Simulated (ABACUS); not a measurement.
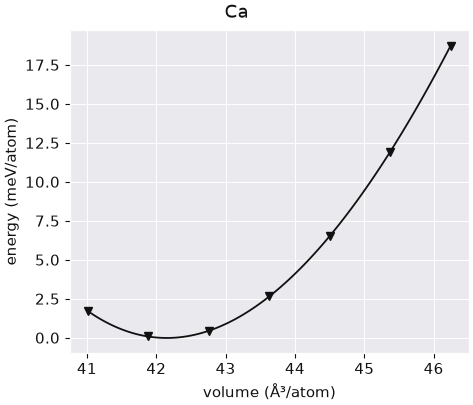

Caption: Energy against volume for Ca, space group Fm-3m (No. 225).

A third-order Birch–Murnaghan fit gives V0 = 42.15 Å³/atom, B0 = 17.3 GPa and B′ = 3.4. The energy is 1.72 meV/atom at volume 41.01 Å³/atom and 18.74 meV/atom at 46.25 Å³/atom; the lowest computed point is at volume 41.89 Å³/atom (0.09 meV/atom).

Calculation (ABACUS 3.10.1): DFT in plane waves or numerical atomic orbitals with pseudopotentials, no spin polarisation; energies at scaled volumes of the given cell, shape and fractions fixed, counted from the fit's minimum, third-order Birch-Murnaghan fit. Level: PBE.

k mesh 8×8×8; occupations Fermi–Dirac; smearing width 0.05 eV; potentials PseudoDojo NC SR 0.4.1 PBE standard; wave cutoff 925.2 eV; density cutoff 3701 eV; program settings basis pw.

Cell as given: a = 3.952 Å, b = 3.952 Å, c = 3.952 Å, α = 60.00°, β = 60.00°, γ = 60.00°; 1 atom.

Time and hardware: 8 timed runs behind this (PBE equation of state) took 3.5 to 25 s of wall time each (median 3.6 s), on 4 MPI ranks of AMD EPYC 9R14 (Zen 4). Launch command: `OMP_NUM_THREADS=1 mpirun -np 4 abacus > log`. The hosts were shared with other jobs, which can slow a run.
